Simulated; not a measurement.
Single-point calculation of YCBr

System: YCBr (6 atoms in the cell).
Method: DFT PBE, scalar-relativistic, plane waves, PAW, no spin polarisation.

The structure derives from a Materials Project entry. Figures and captions count atoms from 1; the log counts them from 0 in places.

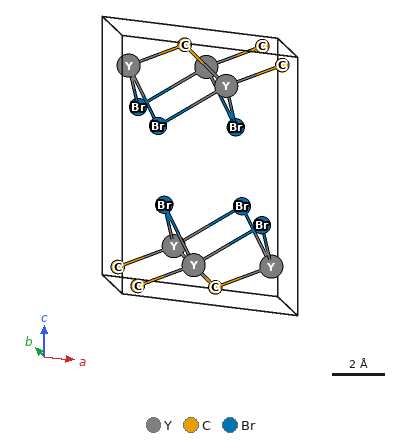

The structure (ball-and-stick view of the cell 2 times as large as that of the calculation, set on its symmetry axes, seen slightly off an axis). Near neighbours in the crystal (not all of them lie inside the picture): Y has 3 Br at 2.88 to 3.05 Å and 5 C at 2.32 to 2.66 Å; C has 1 C at 1.33 Å and 5 Y at 2.32 to 2.66 Å; Br has 3 Y at 2.88 to 3.05 Å.

## Input file
```yaml
crystal:
  lattice:
    - [3.4935526974, -1.89439051, 0.0]
    - [3.4935526974, 1.89439051, 0.0]
    - [-1.6526280401, 0.0, 10.0153380938]
  atoms:
    - { symbol: "Y", position: [0.59294779, 0.59294779, 0.85460996] }
    - { symbol: "Y", position: [0.40705221, 0.40705221, 0.14539004] }
    - { symbol: C, position: [0.91254613, 0.91254613, 0.96217407] }
    - { symbol: C, position: [0.08745387, 0.08745387, 0.03782593] }
    - { symbol: Br, position: [0.2039988, 0.2039988, 0.66713277] }
    - { symbol: Br, position: [0.7960012, 0.7960012, 0.33286723] }
basis:
  ecutwfc: 420
  fft_grid_basis: typed
kpoints:
  mp_grid: { grid: [8, 8, 4] }
hamiltonian:
  xc: pbe
scf:
  occupations: { method: gaussian, width: 0.05 }
  n_extra_bands: 6
output:
  forces: true
  stress: false
  eigenvalues: true
  bader: false
  write_density: false
  volumetric_format: npy
  band_densities:
    - { e_range: [-0.25, 0.25] }
    - { e_range: [-1.2, 0.0] }
    - { e_range: [0.0, 1.2] }
    - { e_range: [-5.79, -2.8] }
    - { e_range: [-7.28, -6.73] }
    - { e_range: [-14.86, -14.63] }
    - { e_range: [-16.15, -15.65] }
  dos:
    e_range: [-30, 8]
    de: 0.02
    method: { smearing: { sigma: 0.03, scheme: gaussian } }
    projected: { site_lists: { Br: [Br], C: [C], "Y": ["Y"] } }
checkpoint:
  read: start.run
  write: ck
  compress: false
  write_wavefunctions: false
  write_every: 100000
```

Hardware: 2 threads of Arm Neoverse V1, 24 GiB of memory available, shared host.

Run as:
```bash
dft run input.yaml --threads 2 --pin off --max-ram 5120MiB --backend cpu --events-out ev --progress --plain --runs-dir out
```

## What the program printed
```
scf.n_extra_bands = 6 over 22 filled bands (N_el = 44.0): the run solves 28 bands
Engine: dft, aarch64-unknown-linux-gnu
Pseudopotentials: kind: paw
Pseudopotential: Y, paw, valence charge 11, recommended cutoff 420 eV (normal), Y.paw
Pseudopotential: C, paw, valence charge 4, recommended cutoff 420 eV (normal), C.paw
Pseudopotential: Br, paw, valence charge 7, recommended cutoff 420 eV (normal), Br.paw
Functional definition: PBE
  parameter kappa = 0.804
  parameter beta = 0.06672455060314922
  exchange = pbe_x(kappa = kappa, mu = beta*pi^2/3)
  correlation = pbe_c(beta = beta)
Crystal: 6 atoms, lattice volume = 132.566 Å³
Basis set: ecut = 420 eV, 2605 PW (Γ), exchange–correlation on 54×54×144 points (8 copies of the dense FFT grid, shifted against one another)
Bands: 28, of which v1, the nominal top of the filled ones, is band 22 counted from 1 (21 counted from 0)
Symmetry: 4 space group operations
Space group: C2/m (ITA 12), of the structure as read, at distance tolerance 5.1e-5 Å
k-points: 78 of 256
Non-local potential: Y, projectors of the file, l = 0: 3, l = 1: 2, l = 2: 2, l = 3: 1
Non-local potential: C, projectors of the file, l = 0: 2, l = 1: 2, l = 2: 1
Non-local potential: Br, projectors of the file, l = 0: 2, l = 1: 2, l = 2: 2
PAW form: soft (Blöchl's): semilocal exchange-correlation on the pseudo side does not see the compensation charge
PAW one-centre angular grid: Y, 590 points (default); XC on 64 Gauss nodes
PAW one-centre angular grid: C, 110 points (default); XC on 64 Gauss nodes
PAW one-centre angular grid: Br, 110 points (default); XC on 64 Gauss nodes
Initial density: read from a saved state, or passed on in memory by an earlier SCF of this step, an earlier step, the calling program or the single point that the run made first
Stability of the state it starts from, as read at its close in the unpolarized treatment: not read negative (Ritz values of 1 − χ₀K, real part plus size of imaginary part, from 1.0 to 1.4, by its mixing steps under the symmetry group of the SCF that read it)
Initial wavefunctions: pseudopotential atomic-orbital guess
Functional: x = pbe(κ = 0.804, μ = 0.2195149727645171), c = pbe(β = 0.06672455060314922)
iter 1 solved again at ethr=2.46e-7 eV; its pass at ethr=3.10e-3 eV (dr2=1.08e-4 eV) is discarded
SCF iter   1: F=—  HF=-13772.205797 eV  |F-HF|=—  |Δ(HF+E_count)|=         —  Δρ=6.26e-6  dr2=6.88e-8  ethr=2.46e-7  ⟨swp⟩=4.3  Hψ=17359  notcnv=0
eigensolver tolerance schedule: the retry pair's looser diagonalisation over-reported the residual by 1573.99 of it (diagonalisation noise at 0.14 of the residual, at the tolerance the schedule requests for it); recorded, not acted on — ethr = c·dr2/N_el stays at c = 1.0e-1
preconditioner: auto → LDOS  [metal: Δε(μ)=0.005 eV  Ē_g=9.236 eV  σ=0.050 eV  W_gap=0.05  n_scr=30 (ndim 8)  ℏωp=17.1 eV  f_vac=0.053  D(μ)=4.15/eV (n_scr^D=36)  β→1.0]
SCF iter   2: F=—  HF=-13772.205798 eV  |F-HF|=—  |Δ(HF+E_count)|=   3.99e-7  Δρ=3.85e-6  dr2=2.96e-8  ethr=1.56e-10  ⟨swp⟩=9.9  Hψ=11573  notcnv=0
SCF iter   3: F=-13772.205798 eV  HF=-13772.205798 eV  |F-HF|=5.51e-10  |Δ(HF+E_count)|=   8.68e-9  Δρ=1.19e-6  dr2=3.34e-9  ethr=6.73e-11  ⟨swp⟩=2.1  Hψ=7311  notcnv=0
SCF 1 converged in 3 iterations: F = -13772.205798 eV  dr2 = 3.34e-9
  greatest PAW one-centre occupation: 0.993 electrons in one spin orbital (limit 2), on the Y atom at site 1 (counted from 0), in its partial waves of l = 0
SCF converged after 3 iterations
Free energy (F): -13772.205798 eV
Harris-Foulkes:  -13772.205798 eV  (|F-HF|=5.51e-10)
Internal energy: -13772.200606 eV  (E = F + TS)
E sigma→0 (E₀):  -13772.203202 eV
Entropy (-TS):   -0.005191 eV (-0.865 meV/atom)
Fermi energy:    7.966420 eV
--- Per-component energies (eV) ---
  E_band       = -280.201998
  E_kinetic    = 1055.911446
  E_local      = -2944.135640  (includes V_loc(G=0)·N_el)
  E_nonlocal   = 294.929446
  E_hartree    = 1091.223748
  E_xc         = -974.153944
  E_vxc        = -727.478536  (∫ρ·V_xc dr)
  E_paw        = -10341.663324  (= ΣΔE_a)
  E_vpaw       = -141.874420  (= ΣTr[D̂ρ^β])
  E_aug_tail   = 0.000020  (compensation charges beyond the density's cutoff)
  E_ewald      = -1954.312358
  E_smearing   = -0.005191  (= −TS)
  E_closure    = -0.000000  (closes the sum)
  Σ components = -13772.205798   (vs F -13772.205798, Δ=0.00e0)
--- Forces (eV/Å), atoms counted from 1 ---
  atom   1  Y     -0.04603427     0.00000000     0.07627527
  atom   2  Y      0.04603427     0.00000000    -0.07627527
  atom   3  C     -0.03692240     0.00000000     0.00858214
  atom   4  C      0.03692240     0.00000000    -0.00858214
  atom   5  Br     0.00766453     0.00000000    -0.01389785
  atom   6  Br    -0.00766453     0.00000000     0.01389785
  max |Σ_I F_I| component: 6.94e-18 eV/Å
--- Band table (eV; the first three rows and the last of 78) ---
  k-point 0: bands = ["-34.8766", "-34.8449", "-15.2267", "-14.8745", "-14.8449", "-14.8305", "-14.7771", "-14.7202", "-8.1492", "-7.9492", "-6.8616", "0.9902", "2.4325", "2.9519", "3.3322", "3.7970", "4.7174", "4.7511", "4.8344", "4.9216", "5.1396", "7.5321", "7.7499", "8.8047", "10.0151", "10.5436", "10.7799", "10.8035"]
  k-point 1: bands = ["-34.8766", "-34.8449", "-15.2266", "-14.8747", "-14.8449", "-14.8305", "-14.7771", "-14.7202", "-8.1236", "-7.9801", "-6.8557", "0.9610", "2.5337", "2.8959", "3.3302", "3.8833", "4.5133", "4.7787", "4.8714", "4.9452", "5.1105", "7.5323", "7.7925", "8.8078", "10.0368", "10.7059", "10.7940", "10.8083"]
  k-point 2: bands = ["-34.8766", "-34.8449", "-15.2264", "-14.8748", "-14.8449", "-14.8305", "-14.7771", "-14.7202", "-8.0734", "-8.0354", "-6.8499", "0.9337", "2.7045", "2.7705", "3.3282", "4.0317", "4.3002", "4.8120", "4.8259", "4.9980", "5.0756", "7.5326", "7.8328", "8.8109", "10.0592", "10.7964", "10.8132", "11.0165"]
  k-point 77: bands = ["-34.8530", "-34.8408", "-15.2441", "-15.0087", "-14.9194", "-14.9078", "-14.8440", "-14.8241", "-7.8401", "-7.7658", "-6.6987", "0.7243", "2.2731", "2.8370", "3.2345", "3.2377", "3.6505", "4.2817", "4.4195", "4.6890", "4.9926", "7.5237", "10.0613", "10.1923", "10.8745", "11.1274", "11.5141", "11.8104"]
--- Band densities, each state counted as filled ---
  window                                       electrons  max residual (eV)  cut levels
  e_range: [-0.25, 0.25]                        0.781250             5.5e-5           0
  e_range: [-1.2, 0]                            1.343750             4.2e-6           0
  e_range: [0, 1.2]                             1.968750             2.3e-4           0
  e_range: [-5.79, -2.8]                       18.000000             2.3e-6           0
  e_range: [-7.28, -6.73]                       2.000000             1.7e-6           0
  e_range: [-14.86, -14.63]                     2.000000             1.0e-6           0
  e_range: [-16.15, -15.65]                     4.000000             2.3e-6           0
```

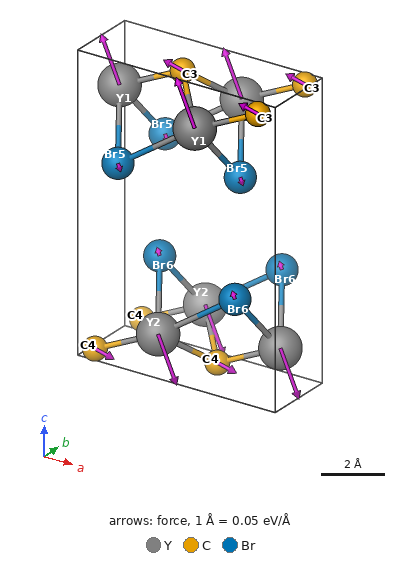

Forces on the atoms as pink arrows (ball-and-stick view of the cell 2 times as large as that of the calculation, set on its symmetry axes, seen slightly off an axis; atoms are numbered from 1 in the order of the input). The largest act on Y1, Y2 (0.09 eV/Å); C3, C4 (0.04 eV/Å). The geometry is not a stationary point of this energy.

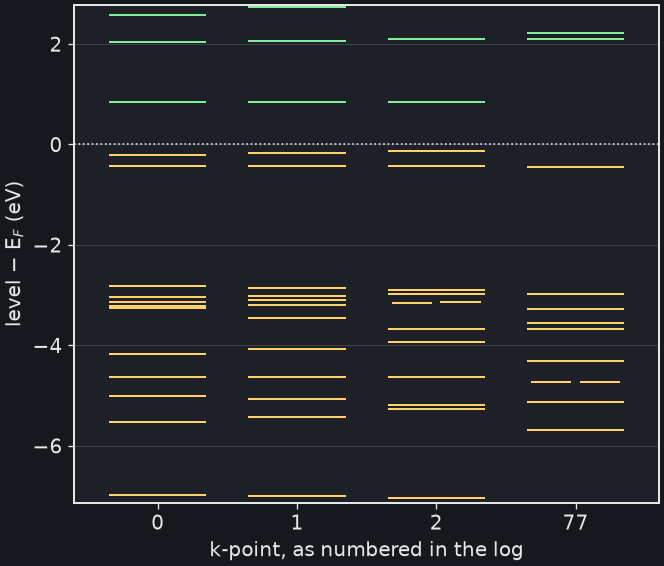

Kohn–Sham levels near the Fermi level (dotted) at the few k-points that the log prints; levels within 0.02 eV of each other stand side by side. The system is metallic on the full mesh.

## Key numbers

| quantity | value |
| --- | --- |
| outcome | converged |
| space group (tolerance 0.01 Å) | C2/m (12) |
| electrons treated | 44 |
| free energy | −13772.2058 eV |
| Fermi energy | 7.966 eV |
| gap on the k-point mesh | none (metallic) |
| largest force (length of the vector) | 0.089 eV/Å |
| wall time | 8.7 s (CPU time 17 s) |
| peak memory | 0.52 GiB |
